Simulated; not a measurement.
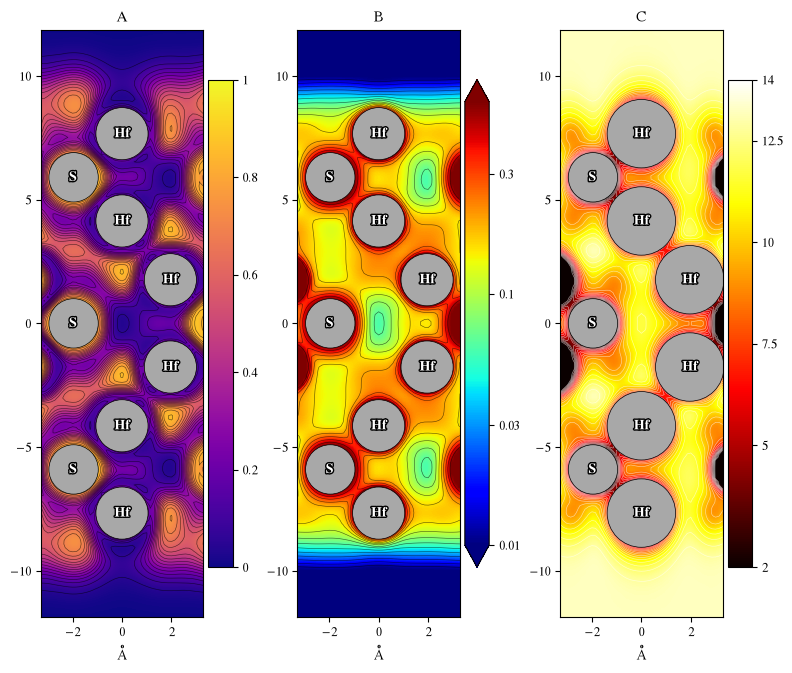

Hf₂S (slab): 3 fields on the (110) plane of the calculation cell, a cut from vacuum to vacuum, with unlabelled colour scales. Grey discs cover the atomic cores.

Not relaxed (largest force component 0.3 eV/Å).

These are results of DFT PBE, scalar-relativistic, plane waves, PAW, not measurements.

Match the panels to the quantities (electron localisation function, electrostatic potential energy of an electron and valence pseudo-density).

Answer. Panel A: electron localisation function. Panel B: valence pseudo-density. Panel C: electrostatic potential energy of an electron (low next to the atoms, rising into the space between them). From the grid: Hf–S (2.63 Å): the density is about 0.35 e/Å³ at the midpoint; the ELF peaks at about 0.85 in the valence shell of S, 0.8 Å from its nucleus, and is about 0.25 at the midpoint (no shared electron pair shows on this line). Hf–Hf (3.08 Å): the density is about 0.21 e/Å³ at the midpoint; the ELF is about 0.25 at the midpoint (no localised pair shows between them).

Time and hardware: the PBE single point behind this (9 atoms in its input) needed 83 s on one thread of Arm Neoverse V2, with a peak memory of 0.74 GiB. The command was `dft run input.yaml --threads 1 --pin off --max-ram 2560MiB --backend cpu --events-out ev --progress --plain --runs-dir out`. The host was shared with other jobs. The program was a development build.
